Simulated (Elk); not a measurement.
**Sr: 7 runs along one coordinate**

System: Sr (Fm-3m, 1 atom in the cell).
Method: Kohn-Sham DFT of a periodic cell, LDA, APW+lo converged, no spin polarisation (Elk 11.2.3 (patched build)).

The 7 runs differ only in the geometry, by an even scaling of the cell at fixed fractional positions. The structure derives from an entry of the Crystallography Open Database.

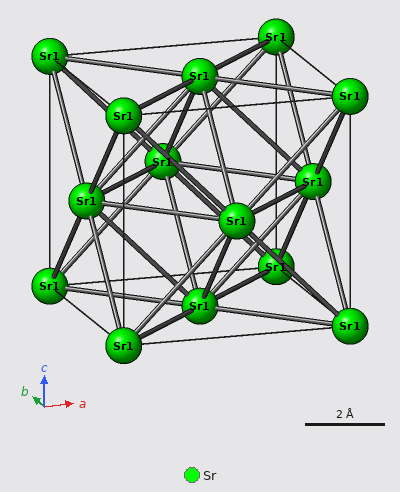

Figure 1. The structure of run 4 (ball-and-stick view of the cell 4 times as large as that of the calculation, set on its symmetry axes, seen slightly off an axis; atoms are numbered from 1 in the order of the input). An atom can appear more than once, as a periodic image.

## Input of run 4
```
tasks
  0

xctype
  3

rgkmax
  10.0

gmaxvr
  20.0

lmaxapw
  10

lmaxo
  8

nrmtscf
  1.5

nxlo
  2

lorbcnd
  .true.

nempty
  8

epspot
  1e-06

epsengy
  1e-05

maxscl
  120

stype
  3

swidth
  0.001837466

tforce
  .true.

sppath
  './'

avec
  0.00000000000 5.74920827526 5.74920827526
  5.74920827526 0.00000000000 5.74920827526
  5.74920827526 5.74920827526 0.00000000000

atoms
  1
  'Sr.in'
  1
  0.0000000000 0.0000000000 0.0000000000   0.000 0.000 0.000

ngridk
  8 8 8
```

Command:
```bash
OMP_NUM_THREADS=2 elk
```

Run 3 has the same physical settings and fractional positions; its lattice vectors (Å) are:
```
   0.000000    3.021931    3.021931
   3.021931    0.000000    3.021931
   3.021931    3.021931    0.000000
```

## Results, with one run withheld

```tsv
run	volume per atom (Å³)	free energy per atom, from the lowest run given (meV)
1	52.940	0.00
2	54.067	8.11
3	55.193	?
4	56.319	28.32
5	57.446	40.14
6	58.572	52.96
7	59.698	66.68
```

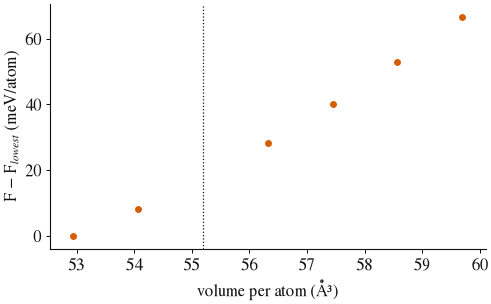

Figure 2. Free energy per atom of the runs given; the dotted line marks run 3.

What should run 3 give?

A cubic polynomial in V^(−2/3) (the Birch–Murnaghan form), fitted to the 6 runs given, misses them by at most 0.01 meV per atom. With x = V^(−2/3) − 0.06798 Å⁻², it reads F = 29.322 − 12588 x + 9.019e+05 x² − 2.353e+06 x³ (meV per atom). At run 3 it gives 17.60 meV per atom, and the run itself gives 17.60. The fit has no minimum inside this range.

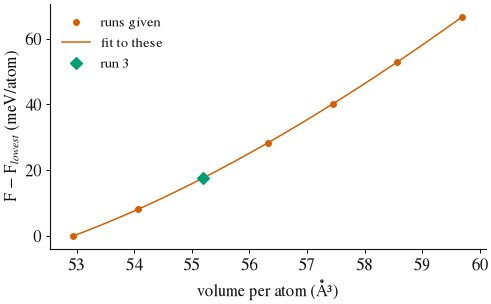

Figure 3. The fit and the withheld run.

## End of the output (run 3)
```
[...]
 electron-nuclear            :     -7102.3172984070
 Hartree                     :      1047.1086034478
 Madelung                    :     -3839.4665642922
 xc potential                :     -134.44751325803
 exchange                    :     -97.987322913480
 correlation                 :     -3.4653796541261
 electron entropic           :    -0.26549346761652E-03
 total energy                :     -3176.1836133364



Charges :
 core                        :    28.00000000
 valence                     :    10.00000000
 interstitial                :    2.096705883
 muffin-tins (core leakage)
  species : 1 (Sr)
   atom 1                    :    35.90329412     (  0.2751913796E-04)
 total in muffin-tins        :    35.90329412
 total calculated charge     :    37.99997362
 total charge                :    38.00000000
 error                       :   0.2637655847E-04

┌──────────────────────────────┐
│ Self-consistent loop stopped │
└──────────────────────────────┘

Wrote STATE.OUT

Forces :
 species :    1 (Sr)
  atom :    1
   Hellmann-Feynman          :     0.00000000    0.00000000    0.00000000
   IBS                       :    -0.00000000   -0.00000000   -0.00000000
   total force               :     0.00000000    0.00000000    0.00000000
   total magnitude           :     0.00000000
```

Time and hardware: 7 timed runs behind this (LDA equation of state) took 15 to 18 s of wall time each (median 16 s), on 2 threads of Arm Neoverse V2. The hosts were shared, so the times are rough.
